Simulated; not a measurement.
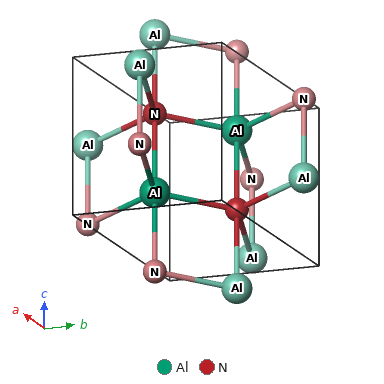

The figure gives a ball-and-stick picture of the atoms, viewed from a general direction. Atoms at the boundary of the conventional unit cell (the box) are drawn once for each face, edge or corner they touch. Periodic images bonded to atoms of the box are shown as well, in fainter colours.

AlN, space group P6_3/mmc (No. 194), a = 3.45 Å, b = 3.45 Å, c = 4.37 Å, α = 90.00°, β = 90.00°, γ = 120.00°.

All computed values are from DFT r2SCAN, scalar-relativistic, plane waves, PAW. Settings: plane-wave cutoff 500 eV, a 9×9×6 grid in reciprocal space, Gaussian smearing of 0.02 eV, no spin polarisation.

Metal or not?

A semiconductor at this level, with a gap of 2.85 eV on the k-mesh (the true edges may lie between mesh points, so the gap can be somewhat smaller).

Would the cell expand or shrink if it could?

The computed pressure is -25.1 GPa (stretched: it would shrink). The stress isn't hydrostatic: its largest component is 26.5 GPa in size.

The model was built from a structure listed in the Materials Project. The cell was then strained or its atoms displaced on purpose. A calculation with the program used it as input.

At this level of theory the cell isn't at rest (stretched, at -25 GPa), so its distances can differ from those at equilibrium, the more so the softer the solid.

Cost: the r2SCAN single point behind this (4 atoms in its input) needed 9.6 s of wall time on one thread (processor not recorded). The command was `dft run input.yaml --threads 1 --pin off --max-ram 1331MiB --backend cpu --events-out ev --progress --plain --runs-dir out`. The program was a development build.
